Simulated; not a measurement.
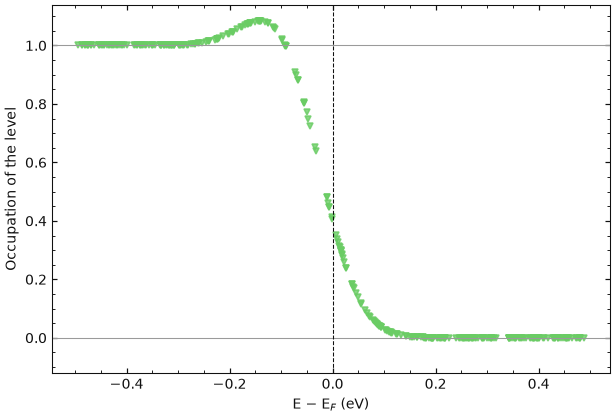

Occupations of the one-electron levels of the k mesh against their energy, from a run on TiPd, space group Pmma, 4 atoms in the cell, with the program.

Question: Name the smearing function and its width.

Answer: cold (Marzari-Vanderbilt) smearing with a width of 0.1 eV. The occupations overshoot 1 below the Fermi level (up to 1.08) but never turn negative, and they are not symmetric about it.

The run behind this (4 atoms in its input) took 5.8 min of wall time on one thread of AMD EPYC 9R14 (Zen 4). The host was shared, and the program was a development build.
